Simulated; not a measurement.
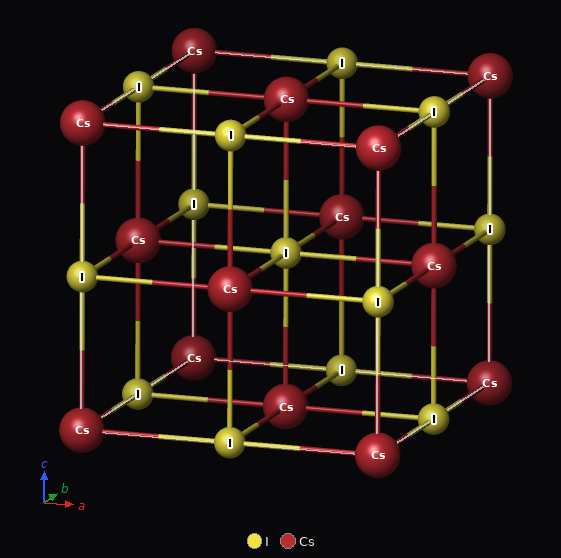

Structure drawing (ball-and-stick), viewed slightly off an axis. The parallelepiped is the drawn cell (a repeat of the simulation cell).

Connected in the drawing: Cs–I up to 4.81 Å (cut-off distances).

**Determine the stoichiometry.**

CsI. The cell holds 4 Cs, 4 I, counting shared atoms by their share.

**What lies around I?**

Each I has six Cs in an octahedral arrangement.

**Is the bonded network molecular, chain-like, layered or three-dimensional?**

The bonds build a three-dimensional framework.

**What pseudo-symmetry does the cell have?**

Strictly the space group is C2/m (No. 12, within 0.01 Å). It is a distorted form of a face-centred cubic structure, space group Fm-3m (No. 225) within 0.25 Å: rock salt (NaCl type).

The structure was taken from a structure listed in the Materials Project. Later steps of the study changed the cell or its atoms. It went into a calculation with the program.

Run time: the run behind this (4 atoms in its input, 2 SCF iterations) took 68 s of wall time on one thread (processor not recorded). The program was a development build.
